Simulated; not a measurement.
GeI2

The calculation's input:

```
crystal:
  lattice:
    - [4.1299978706, 0.0, 0.0]
    - [-2.0649989353, 3.5766830735, 0.0]
    - [0.0, 0.0, 6.79]
  atoms:
    - { symbol: Ge, position: [0.0, 0.0, 0.0] }
    - { symbol: I, position: [0.3333333333, 0.6666666667, 0.25] }
    - { symbol: I, position: [0.6666666667, 0.3333333333, 0.75] }
basis:
  ecutwfc: 420
kpoints:
  mp_grid: { grid: [9, 9, 4] }
hamiltonian:
  xc: pbe
scf:
  occupations: { method: gaussian, width: 0.02 }
output:
  forces: true
  stress: true
  eigenvalues: true
  populations: true
  write_density: true
  write_potential: true
  elf: true
  volumetric_format: npy
```

Run with:

```sh
dft run input.yaml --threads 1 --pin off --max-ram 2560MiB --backend cpu --events-out ev --progress --plain --runs-dir out
```

Below, planes, directions and counts refer to the conventional cell (a = 4.13 Å, b = 4.13 Å, c = 6.79 Å, α = 90.00°, β = 90.00°, γ = 120.00°).

Space group P-3m1; not relaxed (largest force 0.5 eV/Å); computed pressure about 4 GPa in this cell.

Level of theory: DFT PBE, scalar-relativistic, plane waves, PAW.

Core electrons are frozen (PAW), and the valence fields are smoothed inside the atomic spheres.

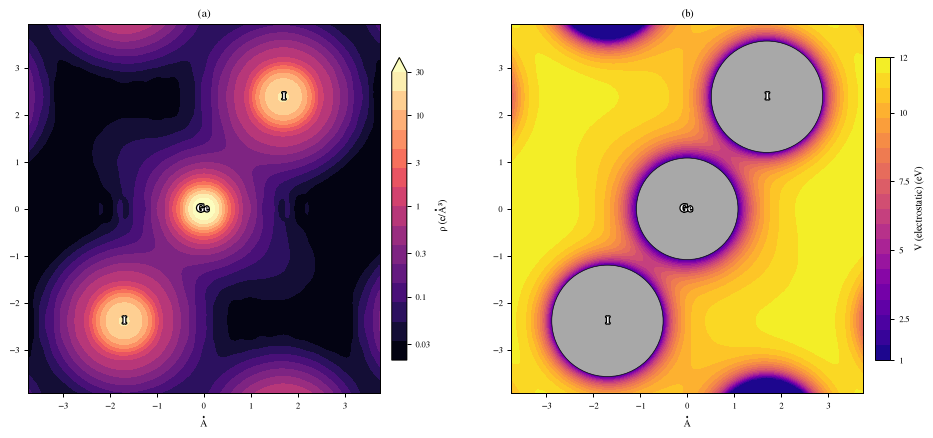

Figure 1. (a) valence pseudo-density; (b) electrostatic potential (local pseudopotential plus Hartree) felt by an electron on the (110) plane of the conventional cell. Grey discs cover the atomic cores in the potential map.

**What do the fields say about this system?**

- Atoms in the plane: Ge and I.
- Ge–I (2.93 Å): the density is about 0.29 e/Å³ at the midpoint.
- The density dies away to nearly zero in the voids.
- Outside the cores the potential energy rises away from the atoms and is highest about 2.8 Å from the nearest atoms; its zero is arbitrary.

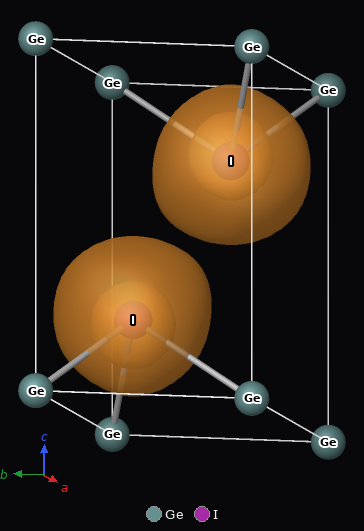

Figure 2. Isosurface of the electron localisation function at 0.6 (orange), seen at an oblique angle. Core shells and regions of very low density are left out. Sticks mark near contacts.

**Identify the bonds, lone pairs and shells in this picture.**

At this value the surface marks out two regions wrapped around I (the valence shell of each), counted in one cell of 3 atoms. Regions shared between cells count once. Along the contacts the grid gives the following. Ge–I (2.93 Å): the ELF is about 0.55 at the midpoint and 0.40 at its lowest between the atoms.

**Metal or insulator at this level of theory?**

It is gapped, with a Kohn–Sham gap of 1.9 eV at the computed k-points, an upper bound to the gap of this method.

The PBE single point behind this (3 atoms in its input) took 8.5 s of wall time on one thread of Arm Neoverse V1. The host was shared, so the time is rough. The program was a development build.
